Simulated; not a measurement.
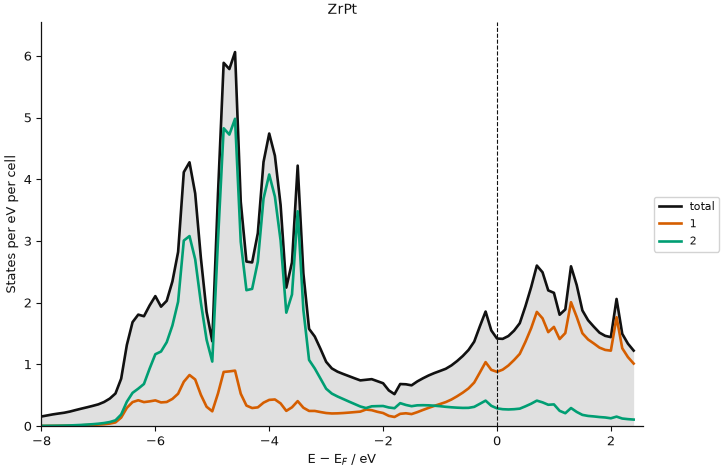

Density of states. Energies are counted from the Fermi level. The partial curves are projected on Löwdin-orthogonalised atomic shells.

Calculation on ZrPt, space group Pm-3m (No. 221), 2 atoms in the cell; a = 3.35 Å, b = 3.35 Å, c = 3.35 Å, α = 90.00°, β = 90.00°, γ = 90.00°.

Computed with an electronic-structure code: DFT HSE06, scalar-relativistic, plane waves, PAW, no spin polarisation, 8×8×8 k mesh, Gaussian smearing of 0.1 eV.

**The numbered curves are projections. Which is which? The candidates: Pt 5d, Zr 4d.**

1 is Zr 4d; 2 is Pt 5d.

**What is the density of states at the Fermi level?**

It is a metal. The density of states at the Fermi level is about 1.5 per eV and cell (mean within 0.25 eV), or 0.77 per atom.

Spin-orbit coupling is left out, which matters for Pt.

Time and hardware: the HSE06 single point behind this (2 atoms in its input) took 6.3 min of wall time on 2 threads of Arm Neoverse V2. The host was shared, and the program was a development build.
